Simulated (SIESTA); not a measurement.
**Sn: 7 runs along one coordinate**

System: Sn (2 atoms in the cell).
Method: Kohn-Sham DFT of a periodic cell, PBEsol, PseudoDojo 0.4 standard, converted to PSML, no spin polarisation (SIESTA 5.4.2).

The 7 runs differ only in the geometry, by an even scaling of the cell at fixed fractional positions. The structure derives from a Materials Project entry.

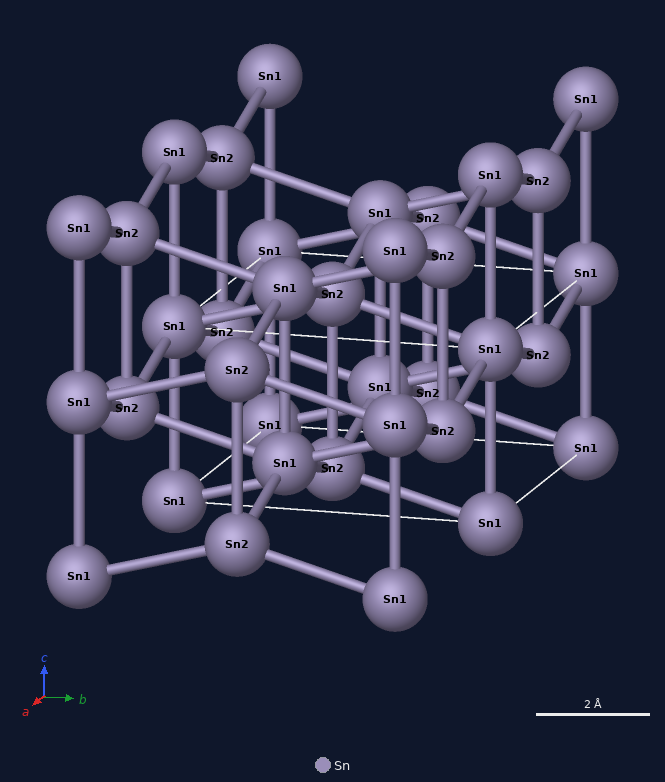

Figure 1. The structure of run 4 (ball-and-stick view of the cell 2 times as large as that of the calculation, set on its symmetry axes, repeated 2 × 1 × 2, seen slightly off an axis; atoms are numbered from 1 in the order of the input).

## Input of run 4
```
SystemName                      Sn
SystemLabel                     Sn
NumberOfSpecies                 1
NumberOfAtoms                   2
%block ChemicalSpeciesLabel
  1  50 Sn
%endblock ChemicalSpeciesLabel

LatticeConstant                 1.0 Ang
%block LatticeVectors
    -2.9401404553     2.9401404553     1.5993019889
     2.9401404553    -2.9401404553     1.5993019889
     2.9401404553     2.9401404553    -1.5993019889
%endblock LatticeVectors
AtomicCoordinatesFormat         Fractional
%block AtomicCoordinatesAndAtomicSpecies
     0.0000000000     0.0000000000     0.0000000000  1  Sn
     0.7500000000     0.2500000000     0.5000000000  1  Sn
%endblock AtomicCoordinatesAndAtomicSpecies

%block kgrid.MonkhorstPack
    9   0   0  0.0
    0   9   0  0.0
    0   0   9  0.0
%endblock kgrid.MonkhorstPack
XC.Functional                   GGA
XC.Authors                      PBEsol
PAO.BasisSize                   DZP
PAO.EnergyShift                 0.003 Ry
Mesh.Cutoff                     500 Ry
OccupationFunction              FD
ElectronicTemperature           0.05 eV
MaxSCFIterations                120
SCF.MustConverge                false
SCF.Mixer.Method                Pulay
SCF.Mixer.Weight                0.25
SCF.Mixer.History               8
SCF.DM.Tolerance                5.0e-05
SCF.H.Tolerance                 1.0e-03 eV
WriteForces                     true
Charge.Mulliken                 end
%block PAO.Basis
  Sn 4
  n=5 0 2
    6.406 0.000
  n=5 1 2
    8.599 0.000
  n=4 2 2
    3.767 0.000
  n=5 2 1
    8.599
%endblock PAO.Basis
```

Command:
```bash
siesta < Sn.fdf > Sn.out 2>&1
```

Run 6 differs from it as follows:
```diff
-    -2.9401404553     2.9401404553     1.5993019889
-     2.9401404553    -2.9401404553     1.5993019889
-     2.9401404553     2.9401404553    -1.5993019889
+    -2.9788309508     2.9788309508     1.6203478496
+     2.9788309508    -2.9788309508     1.6203478496
+     2.9788309508     2.9788309508    -1.6203478496
```

## Results, with one run withheld

| run | volume per atom (Å³) | free energy per atom, from the lowest run given (meV) | pressure (GPa) |
| --- | --- | --- | --- |
| 1 | 25.991 | 12.39 | 3.12 |
| 2 | 26.544 | 4.05 | 1.78 |
| 3 | 27.097 | 0.00 | 0.58 |
| 4 | 27.650 | 0.09 | −0.58 |
| 5 | 28.203 | 3.78 | −1.52 |
| 6 | 28.756 | ? | ? |
| 7 | 29.309 | 20.17 | −3.19 |

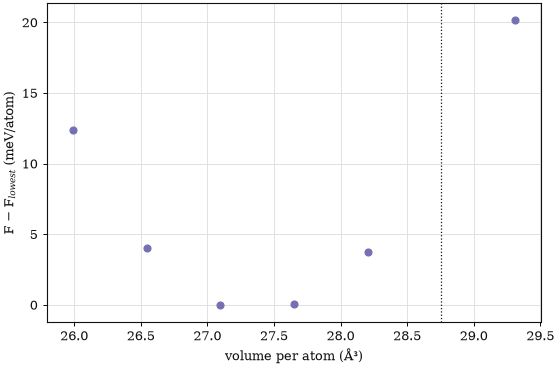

Figure 2. Free energy per atom of the runs given; the dotted line marks run 6.

Estimate the energy of run 6 from the others.

A cubic polynomial in V^(−2/3) (the Birch–Murnaghan form), fitted to the 6 runs given, misses them by at most 0.06 meV per atom. With x = V^(−2/3) − 0.10995 Å⁻², it reads F = −0.36187 − 309.45 x + 8.5684e+05 x² + 2.766e+06 x³ (meV per atom). At run 6 it gives 10.54 meV per atom, and the run itself gives 10.52. The slope of the fit gives a pressure −dF/dV of −2.40 GPa there, and the run prints −2.38 GPa. The fit has its minimum at 27.361 Å³ per atom, where V d²F/dV² gives 54.2 GPa. Cell shape and fractional positions are held, so this is the stiffness under even scaling; the relaxed bulk modulus wasn't computed.

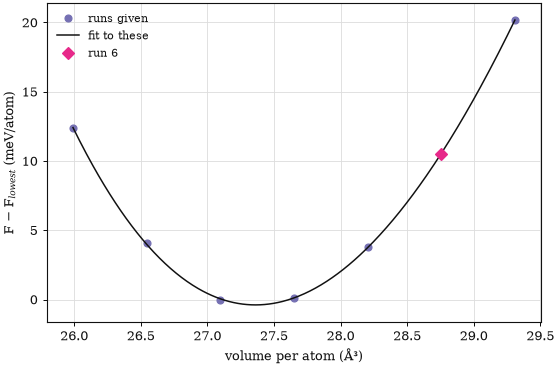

Figure 3. The fit and the withheld run.

## Some lines of the output (run 6)
```
[...]
outcell: Cell volume (Ang**3)        :     57.5122
stepf: Fermi-Dirac step function
siesta: Etot    =     -4278.569374
siesta: FreeEng =     -4278.577070
        iscf     Eharris(eV)        E_KS(eV)     FreeEng(eV)     dDmax    Ef(eV) dHmax(eV)
siesta: E_KS(eV) =            -4278.6643
siesta: E_KS - E_eggbox =     -4278.6643
siesta: Etot    =     -4278.664343
siesta: FreeEng =     -4278.671596
siesta:         Fermi =      -4.525823
siesta: Cell volume =         57.512198 Ang**3
    Orbital volume contribution        =           2.926294 eV
```

Notes: Points of doubt noted for this run: mulliken charges of long orbitals. With a small basis of atomic orbitals these values can differ much from converged plane-wave results.

Cost: 7 timed runs behind this (PBEsol single point; inputs of 2 atoms) took 1.8 to 2.2 min of wall time each (median 2 min), on one thread of Intel Xeon Platinum 8259CL (Skylake/Cascade Lake). Launch command of the longest: `siesta Sn.fdf > Sn.out 2>&1`. The hosts were shared, so the times are rough.
